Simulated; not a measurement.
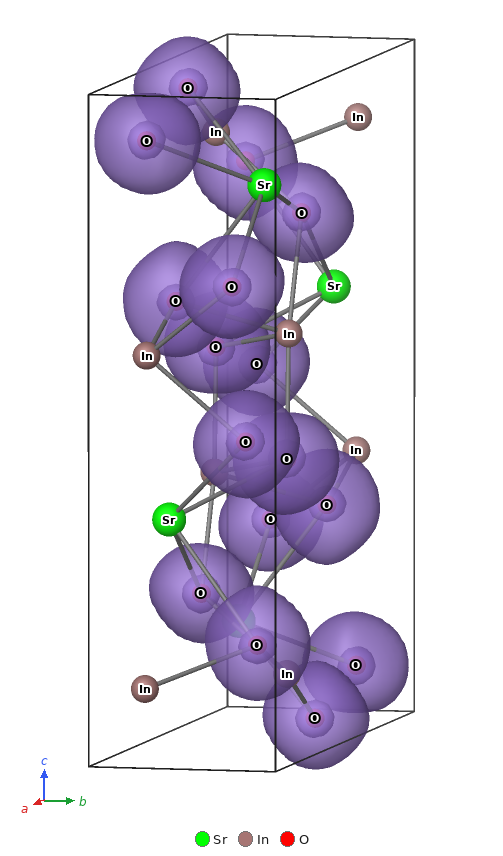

*SrIn2O4. Isosurface of the ELF at 0.65 (purple), seen slightly off an axis. Core shells and regions of very low density are left out. Sticks mark near contacts.*

Space group Pnma.

All numbers below come from DFT PBE, spin-orbit coupling, plane waves, PAW.

Q: What do the ELF domains correspond to?

A: At this value the surface marks out 16 regions wrapped around O (the valence shell of each), counted in one cell of 28 atoms. Any copies at cell faces, edges or corners count once.

Values along the shortest contacts:
In–O (2.17 Å): the ELF peaks at about 0.80 in the valence shell of O, 0.6 Å from its nucleus, and is about 0.15 at the midpoint: no localised pair shows between them. Sr–O (2.56 Å): the ELF is about 0.10 at the midpoint (an ionic contact with no shared pair).

Run time: the PBE single point with spin-orbit coupling behind this (28 atoms in its input) needed 36 min of wall time on 8 threads of Arm Neoverse V1, with a peak memory of 17 GiB. The host was shared, so the time is rough. The program was a development build.
